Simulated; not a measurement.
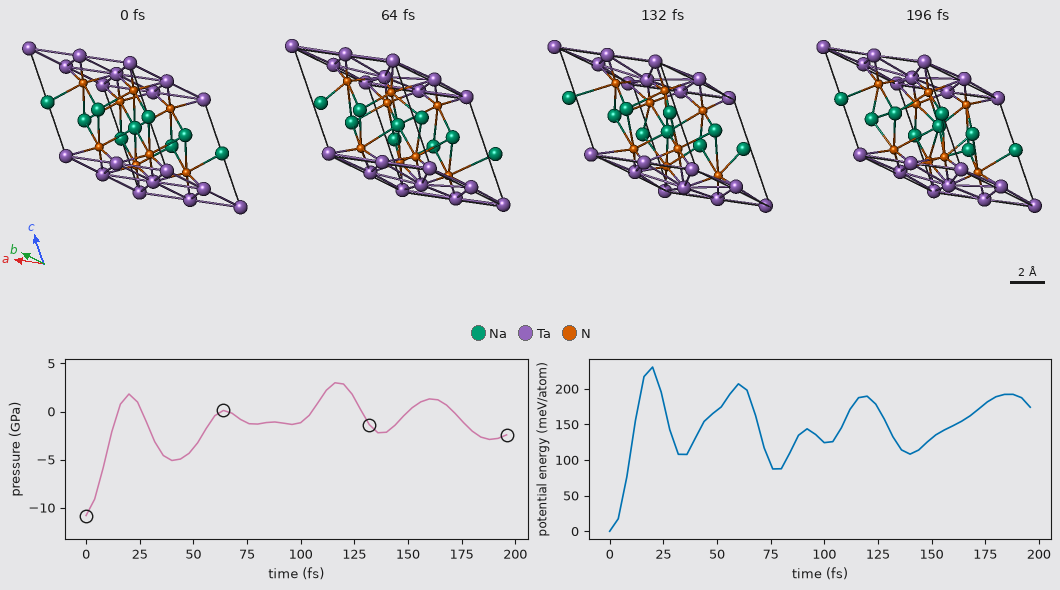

Molecular dynamics of a 16-atom cell of NaTaN2 (set up in R-3m), of which 196 fs are on record. Frames and the history of the run. A ball-and-stick model of the reduced simulation cell, seen from a free direction. Bonds to atoms that aren't drawn are left out. Lengths and directions refer to the drawn axes.

Level of theory: DFT PBE, scalar-relativistic, plane waves, PAW. Settings: plane-wave cutoff 420 eV; k-point mesh 3 × 3 × 2; Fermi-Dirac smearing 0.224 eV; volume 1.1 times that of the relaxed crystal; constant energy (NVE); velocities drawn for 2600 K; time step 4 fs.

### What happens in this trajectory?

In the second half of the run the atoms are, in the root-mean-square, this far from where they began (common drift taken out): Na 0.48 Å, Ta 0.27 Å, N 0.26 Å. The run lasts only 196 fs, too short to tell vibration from diffusion. Over the second half the temperature averages 1334 K (spread ±223 K). The potential energy in the second half lies on average 156 meV per atom above the first frame. The mean pressure there is −0.3 GPa. The time step of 4 fs is long for the fastest vibrations here (lightest element nitrogen). The run was cut off by its time limit after 49 steps.

The run took roughly 9 core-minutes on a shared host.
